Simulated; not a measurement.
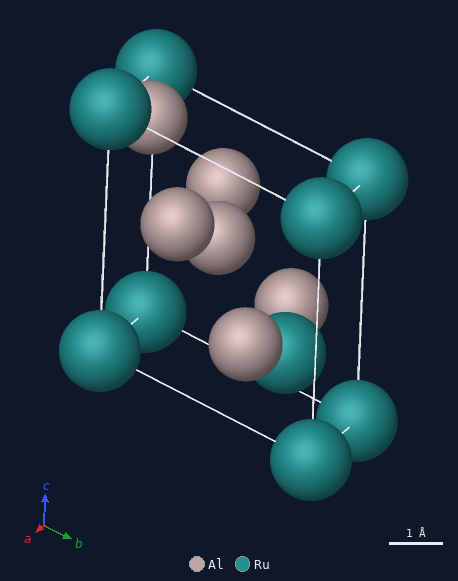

Structure drawing (spheres-only), viewed slightly off an axis. The wireframe shows the unit cell.

Al2Ru, a = 4.63 Å, b = 4.65 Å, c = 4.66 Å, α = 113.54°, β = 103.26°, γ = 106.12°.

The calculation used an electronic-structure code, DFT PBEsol, scalar-relativistic, plane waves, PAW, with a kinetic-energy cutoff of 420 eV, k-points about 0.17 Å⁻¹ apart, Gaussian smearing of 0.03 eV, no spin polarisation.

Question: Is it conducting or gapped at this level?

Answer: A semiconductor at this level, with a gap of 0.35 eV on the k-mesh (the true edges may lie between mesh points, so the gap can be somewhat smaller).

Question: What pressure does the calculation give for this cell?

Answer: The computed pressure is 6.1 GPa (compressed: it would expand). The stress isn't hydrostatic: its largest component is 23.6 GPa in size.

Origin of the cell: a structure listed in the Materials Project. The cell was then strained or its atoms displaced on purpose. It went into a calculation with the program.

At this level of theory the cell isn't at rest (compressed, at 6 GPa and forces up to 1.2 eV/Å), so its distances can differ from those at equilibrium, the more so the softer the solid.

Time and hardware: the PBEsol single point behind this (6 atoms in its input) took 77 s of wall time on 2 threads of Intel Xeon Platinum 8259CL (Skylake/Cascade Lake), with a peak memory of 1.1 GiB. The host was shared, so the time is rough. The program was a development build.
